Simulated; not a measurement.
**A series of single points on ZnCu**

System: ZnCu (P4/mmm, 2 atoms in the cell).
Method: DFT PBE, scalar-relativistic, plane waves, PAW, no spin polarisation.

The 5 runs differ only in the geometry, by a strain of the cell at fixed fractional positions. Against run 3, the strain is εzz = η. The structure derives from an entry of the Crystallography Open Database.

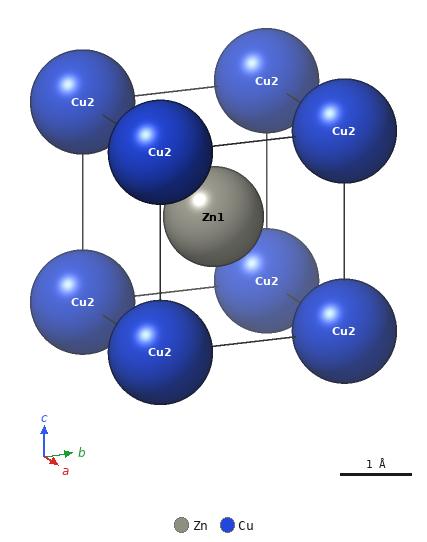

Figure 1. The structure of run 3 (spheres-only view of the cell of the calculation, seen slightly off an axis; atoms are numbered from 1 in the order of the input). An atom can appear more than once, as a periodic image.

**Input of run 3**
```yaml
crystal:
  lattice:
    - [2.8272, 0.0, 0.0]
    - [0.0, 2.8272, 0.0]
    - [0.0, 0.0, 2.945]
  atoms:
    - { symbol: Zn, position: [0.5, 0.5, 0.5] }
    - { symbol: Cu, position: [0.0, 0.0, 0.0] }
basis:
  ecutwfc: 420
kpoints:
  mp_grid: { grid: [16, 16, 16] }
hamiltonian:
  xc: pbe
scf:
  occupations: { method: gaussian, width: 0.15 }
output:
  forces: true
  stress: true
  eigenvalues: true
```

Command:
```bash
dft run input.yaml --threads 1 --pin off --max-ram 2560MiB --backend cpu --events-out ev --progress --plain --runs-dir out
```

Run 4 differs from it as follows:
```diff
-    - [0.0, 0.0, 2.945]
+    - [0.0, 0.0, 3.0628]
```

**Results, with one run withheld**

| run | strain parameter η (%) | free energy per atom, from the lowest run given (meV) | pressure (GPa) |
| --- | --- | --- | --- |
| 1 | −8.0000 | 187.92 | 33.48 |
| 2 | −4.0000 | 104.80 | 23.14 |
| 3 | 0.0000 | 49.51 | 14.89 |
| 4 | 4.0000 | ? | ? |
| 5 | 8.0000 | 0.00 | 2.98 |

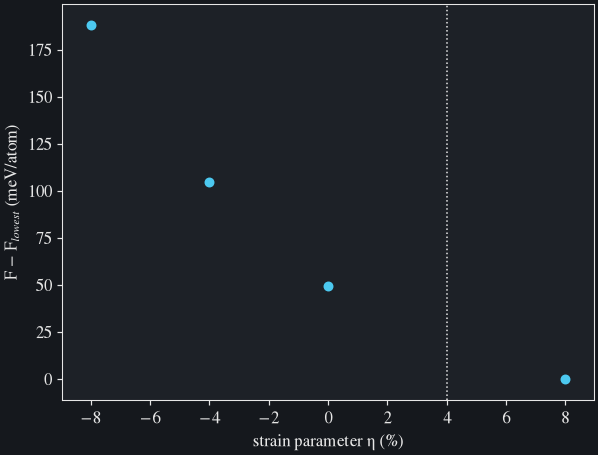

Figure 2. Free energy per atom of the runs given; the dotted line marks run 4.

Estimate the energy of run 4 from the others.

A quadratic polynomial in the coordinate, fitted to the 4 runs given, misses them by at most 1.63 meV per atom. With x = η + 1.0000, it reads F = 60.692 − 13.115 x + 0.71045 x² (meV per atom). At run 4 it gives 12.88 meV per atom, and the run itself gives 16.60. The fit has no minimum inside this range. The fit misses that run by 3.72 meV per atom.

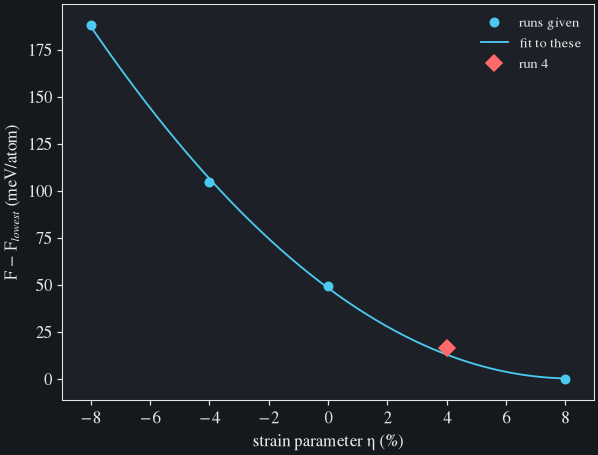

Figure 3. The fit and the withheld run.

**Output, shortened to warnings, some set-up lines, iterations and results (run 4)**
```
Basis set: ecut = 420 eV, 479 PW (Γ), exchange–correlation on 40×40×48 points (8 copies of the dense FFT grid, shifted against one another)
Symmetry: 16 space group operations
k-points: 405 of 4096
Initial density: superposition of atomic densities (neutral atoms: chi_scale 0, normalization atom), corrected by the library's trained network
[...]
SCF iter   1: F=—  HF=-9944.347127 eV  |F-HF|=—  |Δ(HF+E_count)|=         —  Δρ=2.07e-3  dr2=6.61e-4  ethr=1.77e-3  ⟨swp⟩=5.0  Hψ=33963  notcnv=0
SCF iter   2: F=—  HF=-9944.347695 eV  |F-HF|=—  |Δ(HF+E_count)|=   5.68e-4  Δρ=8.44e-4  dr2=1.16e-4  ethr=2.13e-6  ⟨swp⟩=2.1  Hψ=16689  notcnv=0
SCF iter   3: F=—  HF=-9944.347711 eV  |F-HF|=—  |Δ(HF+E_count)|=   1.59e-5  Δρ=3.10e-4  dr2=1.73e-5  ethr=3.73e-7  ⟨swp⟩=1.0  Hψ=7983  notcnv=0
SCF iter   4: F=—  HF=-9944.347713 eV  |F-HF|=—  |Δ(HF+E_count)|=   2.44e-6  Δρ=4.23e-5  dr2=2.23e-7  ethr=5.59e-8  ⟨swp⟩=2.3  Hψ=10455  notcnv=0
SCF iter   5: F=—  HF=-9944.347713 eV  |F-HF|=—  |Δ(HF+E_count)|=   3.44e-8  Δρ=1.81e-5  dr2=6.40e-8  ethr=7.18e-10  ⟨swp⟩=2.0  Hψ=12985  notcnv=0
SCF iter   6: F=-9944.347713 eV  HF=-9944.347713 eV  |F-HF|=3.45e-9  |Δ(HF+E_count)|=   8.90e-9  Δρ=3.86e-6  dr2=4.69e-9  ethr=2.06e-10  ⟨swp⟩=5.2  Hψ=31759  notcnv=0
SCF 1 converged in 6 iterations: F = -9944.347713 eV  dr2 = 4.69e-9
SCF converged after 6 iterations
Free energy (F): -9944.347713 eV
Harris-Foulkes:  -9944.347713 eV  (|F-HF|=3.45e-9)
Internal energy: -9944.341257 eV  (E = F + TS)
E sigma→0 (E₀):  -9944.344485 eV
Entropy (-TS):   -0.006456 eV (-3.228 meV/atom)
Fermi energy:    15.355408 eV
--- Per-component energies (eV) ---
  E_band       = -296.325528
  E_kinetic    = 432.749180
  E_local      = -5689.546694  (includes V_loc(G=0)·N_el)
  E_nonlocal   = 1000.322685
  E_hartree    = 2486.588387
  E_xc         = -228.556836
  E_vxc        = -169.960762  (∫ρ·V_xc dr)
  E_paw        = -3487.381529  (= ΣΔE_a)
  E_vpaw       = -843.068329  (= ΣTr[D̂ρ^β])
  E_aug_tail   = -0.000108  (compensation charges beyond the density's cutoff)
  E_ewald      = -4458.516342
  E_smearing   = -0.006456  (= −TS)
  E_closure    = 0.000000  (closes the sum)
  Σ components = -9944.347713   (vs F -9944.347713, Δ=0.00e0)
--- Forces (eV/Å), atoms counted from 1 ---
  atom   1  Zn     0.00000000     0.00000000     0.00000000
  atom   2  Cu    -0.00000000    -0.00000000     0.00000000
  max |Σ_I F_I| component: 2.39e-29 eV/Å
--- Stress (GPa, compression-positive) ---
        8.352697       0.000000       0.000000
        0.000000       8.352697       0.000000
        0.000000       0.000000       8.130505
  P = ⅓ Tr σ = 8.2786 GPa (82.786 kbar)
```

Cost: 5 timed runs behind this (PBE single point; inputs of 2 atoms) took 3.8 to 9.6 s of wall time each (median 8.8 s), on one thread of Arm Neoverse V1. The hosts were shared with other jobs. The program was a development build.
